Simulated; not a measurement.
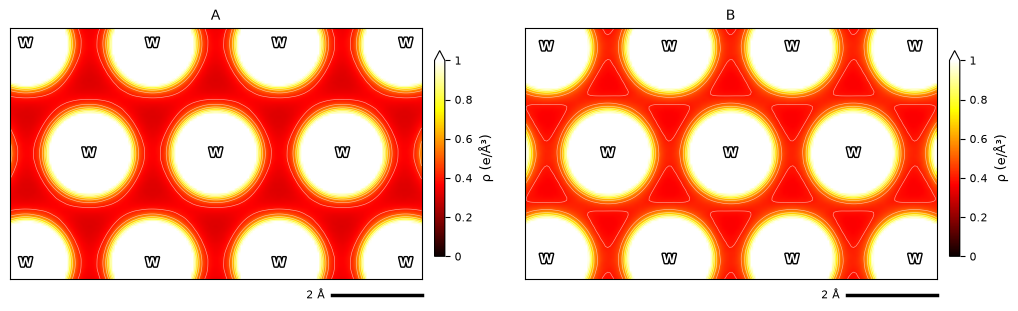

W. The valence electron density of two cells that differ in size, on the (100) plane of each (indices in the axes of the calculation cell), at one length scale and on one colour scale: A has 16.0 Å³ an atom and B 14.5.

These are results of DFT PBEsol, scalar-relativistic, plane waves, PAW, not measurements.

The density is the valence pseudo-density of a PAW calculation; it isn't the true density close to the nuclei.

The larger cell:

```yaml
crystal:
  lattice:
    - [0.00000, 1.99900, 1.99900]
    - [1.99900, 0.00000, 1.99900]
    - [1.99900, 1.99900, 0.00000]
  atoms:
    - { symbol: W, position: [0.00000, 0.00000, 0.00000] }
```

The smaller cell: a = 2.740 Å, b = 2.740 Å, c = 2.740 Å, α = 60.00°, β = 60.00°, γ = 60.00°.

What changes from the larger cell to the smaller?

Answer. From the larger cell to the smaller, W–W goes from 2.83 to 2.74 Å, and the density at its midpoint from 0.37 to 0.41 e/Å³; the pressure goes from 0.0 to 34 GPa.

Run times: of two timed runs behind this (PBEsol single point), the shorter took 2.1 s of wall time and the longer 9.1 s, on one thread of Intel Xeon Platinum 8488C (Sapphire Rapids). The hosts were shared, so the times are rough. The program was a development build.
